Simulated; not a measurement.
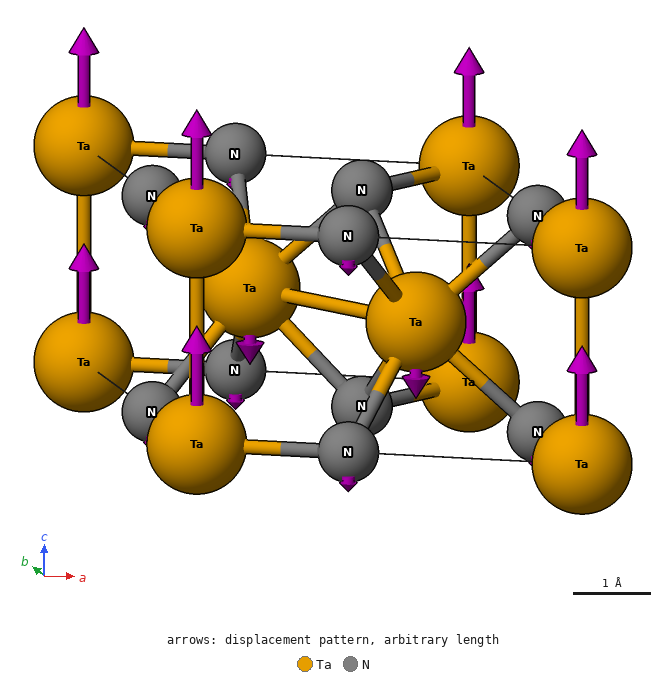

Lattice vibrations of a crystal of TaN, space group P-62m (No. 189), at the zone centre. The optical levels lie at 148, 187 (×2), 189, 229 (×2), 579 (×2), 595, 602 (×2), 620, 652 (×2), 704 cm⁻¹. One mode is drawn. Displacements are drawn as purple arrows; their common scale and sign are arbitrary. A ball-and-stick model of the cell of the calculation, seen slightly off an axis.

These are results of DFT PBEsol, scalar-relativistic, plane waves, PAW, not measurements. (plane-wave cutoff 420 eV; k-point mesh 12 × 12 × 16; occupations gaussian; smearing width 0.15 eV; no spin polarisation)

Which of these frequencies is the drawn mode's?

The level at 148 cm⁻¹. This is the A₂″ mode, the lowest optical level, infrared-active by symmetry. The Ta (1a) sublattice moves against the Ta (2d) and N sublattices, along c; it mainly bends the Ta–Ta, N–Ta bonds; the kinetic energy is shared as Ta 99 %, N 1 %. In this calculation the crystal has no gap, so free carriers would screen its infrared response.

Timing: the PBEsol phonon run behind this took 7.9 min on 2 threads of Intel Xeon Platinum 8259CL (Skylake/Cascade Lake), with a peak memory of 1.4 GiB. Command: `dft run input.yaml --threads 2 --pin off --max-ram 5120MiB --backend cpu --events-out ev --progress --plain --runs-dir out`. The host was shared, so the time is rough. The program was a development build.
